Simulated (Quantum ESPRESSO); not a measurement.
## Energy of AlPt₃ along an even scaling of the cell

System: AlPt₃ (4 atoms in the cell).
Method: Kohn-Sham DFT of a periodic cell, LDA, GBRV 1.5 LDA, no spin polarisation (Quantum ESPRESSO 7.5).

The 7 runs differ only in the geometry, by an even scaling of the cell at fixed fractional positions. The structure derives from a Materials Project entry.

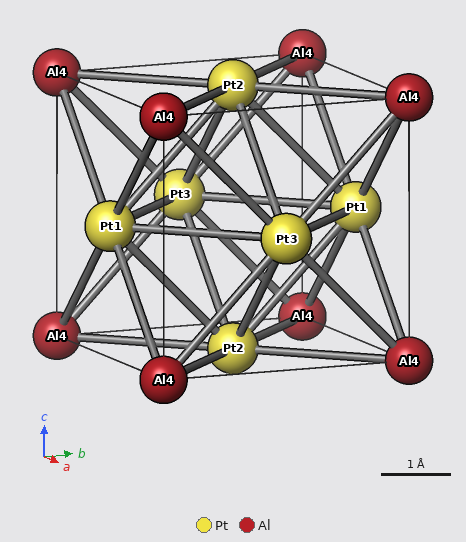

Figure 1. The structure of run 4 (ball-and-stick view of the cell of the calculation, seen slightly off an axis; atoms are numbered from 1 in the order of the input). An atom can appear more than once, as a periodic image.

### Input of run 4
```
&CONTROL
  calculation = 'scf'
  prefix = 'pwscf'
  outdir = './tmp'
  pseudo_dir = './pseudo'
  tstress = .true.
  disk_io = 'nowf'
/
&SYSTEM
  ibrav = 0
  nat = 4
  ntyp = 2
  ecutwfc = 45
  ecutrho = 360
  nbnd = 35
  occupations = 'smearing'
  smearing = 'fd'
  degauss = 0.00367493
/
&ELECTRONS
  conv_thr = 8d-10
  electron_maxstep = 120
  mixing_beta = 0.5
/
ATOMIC_SPECIES
Pt   195.0840 pt_lda_v1.4.uspp.F.UPF
Al    26.9815 al_lda_v1.uspp.F.UPF
CELL_PARAMETERS angstrom
   3.8899317400    0.0000000000    0.0000000000
   0.0000000000    3.8899317400    0.0000000000
   0.0000000000    0.0000000000    3.8899317400
ATOMIC_POSITIONS crystal
Pt     0.5000000000    0.0000000000    0.5000000000
Pt     0.5000000000    0.5000000000    0.0000000000
Pt     0.0000000000    0.5000000000    0.5000000000
Al     0.0000000000    0.0000000000    0.0000000000
K_POINTS automatic
7 7 7 0 0 0
```

Command:
```bash
OMP_NUM_THREADS=1 mpirun -n 2 pw.x -nk 2 -in pw.in > pw.out
```

Lattice vectors (Å) and fractional positions of run 4:
```
   3.889932    0.000000    0.000000
   0.000000    3.889932    0.000000
   0.000000    0.000000    3.889932
Pt  0.500000  0.000000  0.500000
Pt  0.500000  0.500000  0.000000
Pt  0.000000  0.500000  0.500000
Al  0.000000  0.000000  0.000000
```

Run 2 differs from it as follows:
```diff
-   3.8899317400    0.0000000000    0.0000000000
-   0.0000000000    3.8899317400    0.0000000000
-   0.0000000000    0.0000000000    3.8899317400
+   3.8373586502    0.0000000000    0.0000000000
+   0.0000000000    3.8373586502    0.0000000000
+   0.0000000000    0.0000000000    3.8373586502
```

### Results, with one run withheld

```tsv
run	volume per atom (Å³)	free energy per atom, from the lowest run given (meV)	pressure (GPa)
1	13.832	9.54	8.18
2	14.127	?	?
3	14.421	0.00	−3.55
4	14.715	10.14	−8.40
5	15.009	28.76	−12.68
6	15.304	54.70	−16.44
7	15.598	87.19	−19.74
```

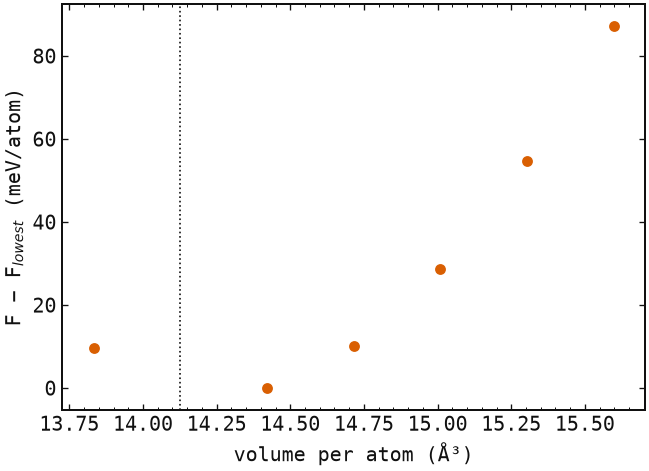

Figure 2. Free energy per atom of the runs given; the dotted line marks run 2.

Fit the runs given and predict run 2.

A cubic polynomial in V^(−2/3) (the Birch–Murnaghan form), fitted to the 6 runs given, misses them by at most 0.05 meV per atom. With x = V^(−2/3) − 0.16594 Å⁻², it reads F = 14.345 − 7611.4 x + 8.9421e+05 x² + 3.1079e+06 x³ (meV per atom). At run 2 it gives −0.66 meV per atom, and the run itself gives −0.69. The slope of the fit gives a pressure −dF/dV of 2.46 GPa there, and the run prints 1.95 GPa. The two needn't agree exactly: the fit is approximate, and the printed stress carries an error of its own. The fit has its minimum at 14.254 Å³ per atom, where V d²F/dV² gives 270 GPa: the bulk modulus at this level, since symmetry fixes the shape and the positions.

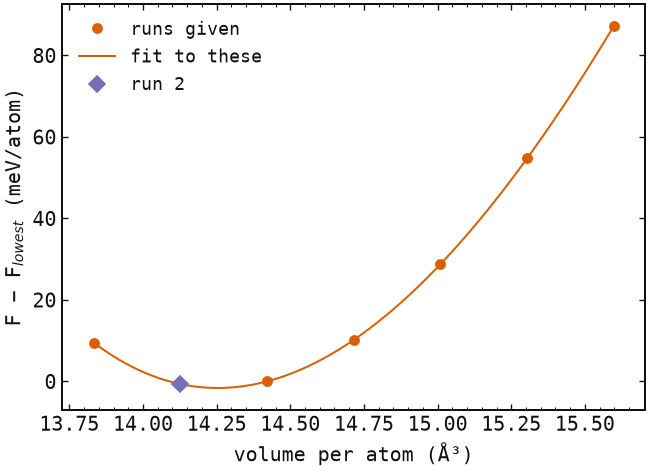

Figure 3. The fit and the withheld run.

### Some lines of the output (run 2)
```
[...]
     number of k points=    20  Fermi-Dirac smearing, width (Ry)=  0.0037
     total energy              =    -637.97225120 Ry
     total energy              =    -639.05886143 Ry
     total energy              =    -639.26626232 Ry
     total energy              =    -639.26898304 Ry
     total energy              =    -639.26901355 Ry
     total energy              =    -639.26901666 Ry
     total energy              =    -639.26901711 Ry
     total energy              =    -639.26901713 Ry
     the Fermi energy is    20.3168 ev
!    total energy              =    -639.26901713 Ry
     The total energy is F=E-TS. E is the sum of the following terms:
     Computing stress (Cartesian axis) and pressure
          total   stress  (Ry/bohr**3)                   (kbar)     P=       19.53
```

Notes on the run: negative rho. Spin–orbit coupling is left out, which matters for Pt.

Cost: 7 timed runs behind this (LDA single point; inputs of 4 atoms) needed 10 to 16 s of wall time each (median 13 s), on 2 MPI ranks of Intel Xeon Platinum 8375C (Ice Lake). The hosts were shared, so the times are rough.
